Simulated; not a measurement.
Structure data:

```xyz
3
Lattice="3.5973 0.0000 0.0000 -1.7986 2.8321 0.0000 0.0000 0.0000 16.6612" Properties=species:S:1:pos:R:3 pbc="T T T"
W     0.0000    0.0000    8.3306
Se    0.0000    1.8881   10.0034
Se    0.0000    1.8881    6.6578
```

Work out the structure from the coordinates.

Answer. The stoichiometry is WSe2. In the cell are 1 W, 2 Se, which makes 1 formula unit. The neighbours of W are six Se in a trigonal prismatic arrangement at 2.52 to 2.63 Å. Se is linked to three W in a trigonal pyramidal arrangement at 2.52 to 2.63 Å. Some metal-metal contacts may not be counted. The contacts within bonding distance build WSe2 layers parallel to (001).

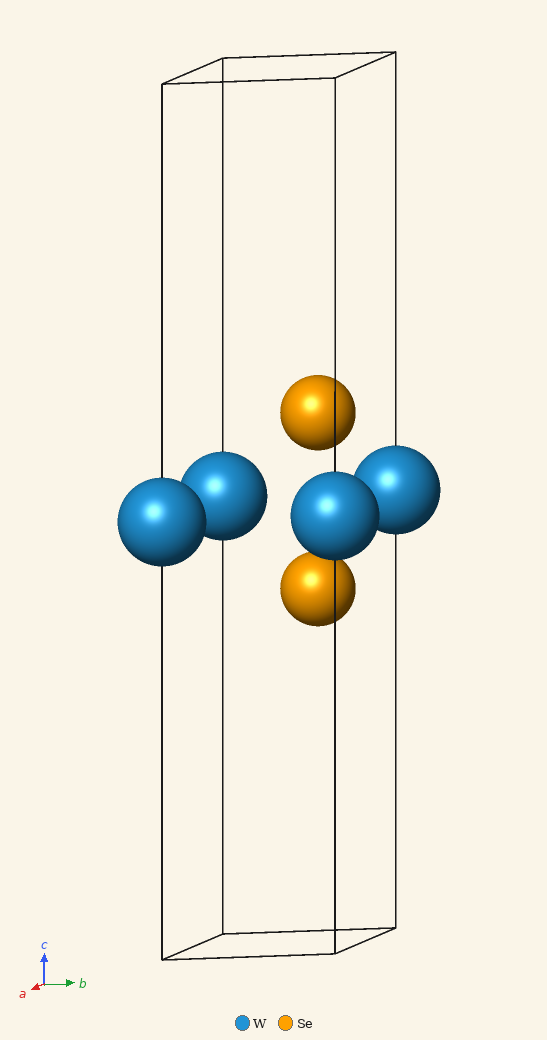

Crystal structure, spheres-only style, seen slightly off an axis. One simulation cell is framed, with atoms on its boundary repeated.

Provenance: a structure listed in the Materials Project. The cell was then strained or its atoms displaced on purpose. It was the input of a calculation with the program.

At this level of theory the run's own cell isn't at rest (forces up to 1.0 eV/Å), so its distances can differ from those at equilibrium, the more so the softer the solid.

Timing: the PBEsol single point behind this (3 atoms in its input) needed 47 s on one thread of Intel Xeon at 2.5 GHz (Skylake/Cascade Lake), with a peak memory of 0.61 GiB. The command was `dft run input.yaml --threads 1 --pin off --max-ram 2560MiB --backend cpu --events-out ev --progress --plain --runs-dir out`. The host was shared, so the time is rough. The program was a development build.
